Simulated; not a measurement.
BaZn2P2, space group I4/mmm (No. 139), a = 4.029 Å, b = 4.029 Å, c = 13.258 Å, α = 90.00°, β = 90.00°, γ = 90.00°

| site | Wyckoff | x | y | z |
| --- | --- | --- | --- | --- |
| Ba | 2a | 0.0000 | 0.0000 | 0.0000 |
| Zn | 4d | 0.0000 | 0.5000 | 0.2500 |
| P | 4e | 0.0000 | 0.0000 | 0.3604 |

Origin: coordinates from a relaxation with the program, DFT PBE, scalar-relativistic, plane waves, PAW.

**Describe the coordination of Ba.**

BaP8: a slightly distorted cube (coordination number 8, S = 0.16; next best hexagonal bipyramid, S = 8.5). Bonds: 8 × Ba–P 3.40 Å. The next neighbour, not counted, lies at 3.88 Å.

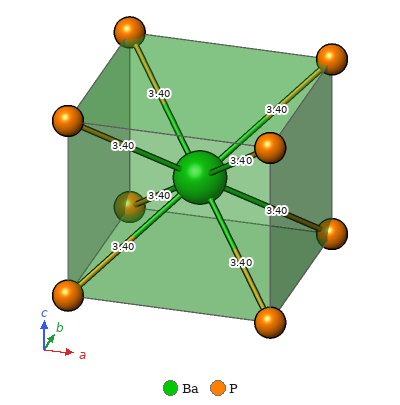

The polyhedron about Ba. Shape measures S are computed against regular polyhedra or, for capped shapes, the nearer of the equal-edge and equal-bond forms.

A run of the PBE cell relaxation behind this (5 atoms in its input) took 3.1 min on one thread of Intel Xeon Platinum 8259CL (Skylake/Cascade Lake). The host was shared, so the time is rough. The program was a development build.
